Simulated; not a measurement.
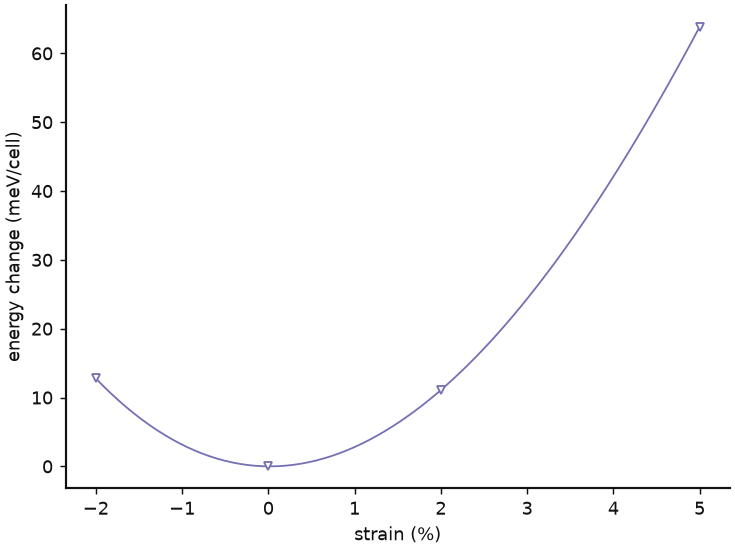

The figure shows the energy change against strain for Te₂Mo (a slab or sheet, periodic in two directions).

Starting cell:
```yaml
crystal:
  lattice:
    - [3.50390, 0.00000, 0.00000]
    - [-1.75190, 3.03450, 0.00000]
    - [0.00000, 0.00000, 33.27020]
  atoms:
    - { symbol: Te, position: [0.33333, 0.66667, 0.44539] }
    - { symbol: Mo, position: [0.66667, 0.33333, 0.50000] }
    - { symbol: Te, position: [0.33333, 0.66667, 0.55461] }
```

Computed with an electronic-structure code: a free-standing sheet under strain in its plane, atoms relaxed at each strain, energy counts from the given unstrained cell, the sheet is isolated along c, plane waves with PAW datasets, Γ-centred k mesh. Level: PBE with D3(BJ), no spin polarisation.

wave cutoff 420 eV; k mesh 12×12×1; occupations Gaussian; smearing width 0.02 eV; boundary isolated; strain kind along x.

> Is the starting structure at a minimum along this coordinate?

Yes: the energy rises on both sides of the starting structure, which is therefore a minimum along this path.

Wall time of the runs with 3 atoms in the input: PBE+D3(BJ) cell relaxation, 55 s; PBE+D3(BJ) relaxation (3 runs), 69 s to 1.7 min each. They ran on 2 threads of Arm Neoverse V2. Each time covers all that its run computed. The hosts were shared, and the program was a development build.
